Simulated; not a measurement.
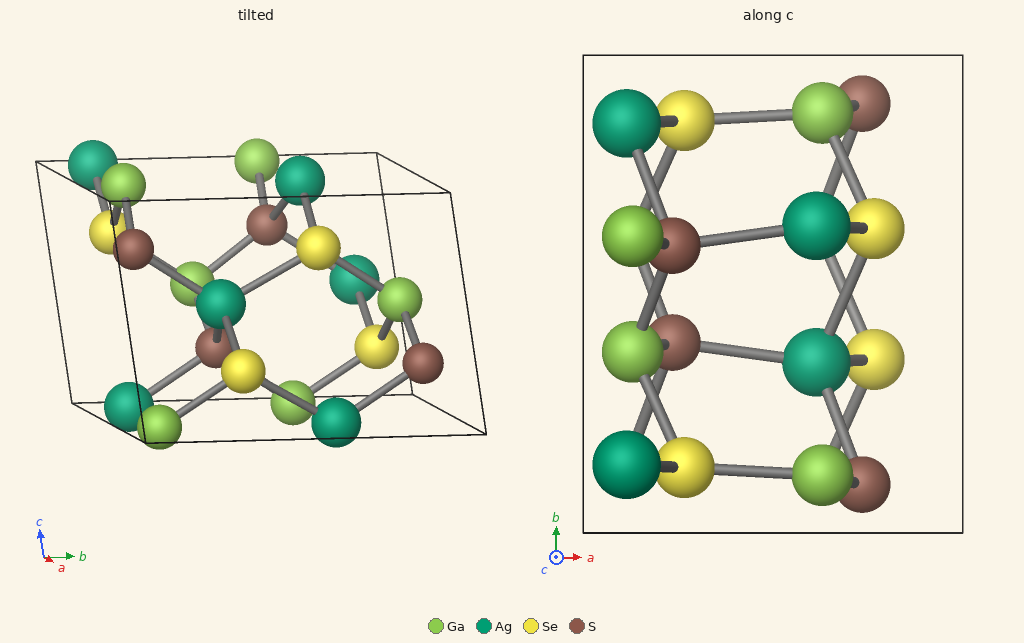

A ball-and-stick rendering, viewed slightly off an axis and along the c axis. The frame is the conventional unit cell; atoms at its boundary are shown with their periodic copies.

GaAgSeS, space group Cc (No. 9), a = 8.309 Å, b = 8.326 Å, c = 6.714 Å, α = 90.00°, β = 127.26°, γ = 90.00°. It goes back to a structure listed in the Materials Project. Earlier steps of the study, as a rule a relaxation of our own, may have changed the cell and positions, so they can lie some per cent off the listed ones. A calculation with the program used it as input.

This one geometry was computed with an electronic-structure code (DFT, plane waves, PAW) at five levels of theory: HSE06, r2SCAN, PBE with spin-orbit coupling, PBE0 and PBE. It was relaxed beforehand with r2SCAN.

**Which level gives the highest pressure at this volume, and what does that say about its equilibrium volume?**

Highest: PBE with spin-orbit coupling (2.0 GPa) and PBE (2.0 GPa), which points to the largest equilibrium volume. Lowest, with the smallest volume: r2SCAN (0.0 GPa) and PBE0 (0.5 GPa). Levels within 0.5 GPa of each other can't be told apart.

**How does the band gap change with the level of theory?**

PBE with spin-orbit coupling: a gap of 0.70 eV, direct; PBE: a gap of 0.72 eV, direct; r2SCAN: a gap of 1.19 eV, direct; HSE06: a gap of 1.80 eV, direct; PBE0: a gap of 2.43 eV, direct.

**Collect the results in a table.**

| level | cutoff (eV) | k-mesh of the run's cell | gap (eV) | pressure (GPa) |
| --- | --- | --- | --- | --- |
| HSE06 | 420 | 4×4×4 | 1.80 | 0.6 |
| r2SCAN | 500 | 6×6×6 | 1.19 | 0.0 |
| PBE with spin-orbit coupling | 420 | 6×6×6 | 0.70 | 2.0 |
| PBE0 | 420 | 4×4×4 | 2.43 | 0.5 |
| PBE | 420 | 6×6×6 | 0.72 | 2.0 |

Gaps are taken on the k-mesh, the band path or extra points of each run.

Run times: 5 timed runs behind this (inputs of 8 atoms) took 34 s to 5.5 min of wall time each (median 3.7 min), on 4 threads of Arm Neoverse V1. Of these: PBE band structure, 34 s; r2SCAN single point, 48 s; PBE0 single point, 5.2 min; HSE06 single point, 5.5 min. Launch command: `dft run input.yaml --threads 4 --pin off --max-ram 5529MiB --backend cpu --events-out ev --progress --plain --runs-dir out`. Each time covers all that its run computed. The hosts were shared, and the program was a development build.
